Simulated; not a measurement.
System: Al₃GaN₄, space group P-43m (No. 215).

Structure:
```
CELL_PARAMETERS angstrom
4.39917 0.00000 0.00000
0.00000 4.39917 0.00000
0.00000 0.00000 4.39917
ATOMIC_POSITIONS crystal
Al 0.50000 0.50000 0.00000
Al 0.50000 0.00000 0.50000
Al 0.00000 0.50000 0.50000
Ga 0.00000 0.00000 0.00000
N 0.74492 0.74492 0.25508
N 0.74492 0.25508 0.74492
N 0.25508 0.74492 0.74492
N 0.25508 0.25508 0.25508
```

Method: infrared-active and silent optical phonons at the zone centre of an insulator with atoms at rest in the given cell, intensity summed over the level, zero macroscopic field, imaginary frequencies are negative; PAW. Level: LDA, no spin polarisation.

- wave cutoff: 420 eV
- k mesh: 6×6×6
- occupations: fixed
- volume relative to the relaxed cell: 1.02

Predict the infrared spectrum of the zone-centre phonons.

The strongest infrared line is at 653.0 cm⁻¹, followed by 605.5 (78 % of it) and 518.9 (9 % of it).

```csv
frequency (cm⁻¹),degeneracy,infrared ((D/Å)²/amu)
247.5,3,0.639
334.2,3,0
518.9,3,9.35
605.5,3,77.4
649.7,3,0
653.0,3,99.2
685.0,1,0
700.6,2,0
```

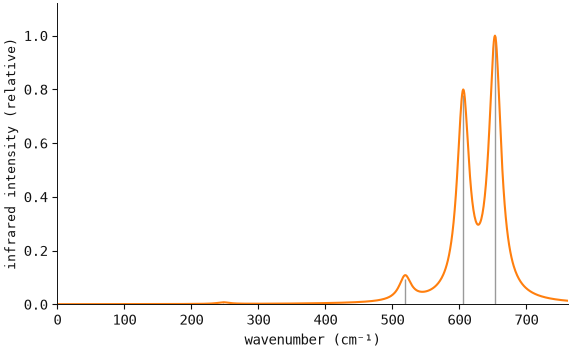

Lines are broadened by Lorentzians of 22 cm⁻¹ full width; the spectrum is scaled to its strongest line. These are zero-field (TO) frequencies; inactive modes don't show.

Cost: the LDA phonon run behind this needed 1.7 min (wall time) on 2 threads of virtual AMD Turin (Zen 5), with a peak memory of 1.4 GiB. The command was `dft run input.yaml --threads 2 --pin off --max-ram 6144MiB --backend cpu --events-out ev --progress --plain --runs-dir out`. The host was shared with other jobs. The program was a development build.
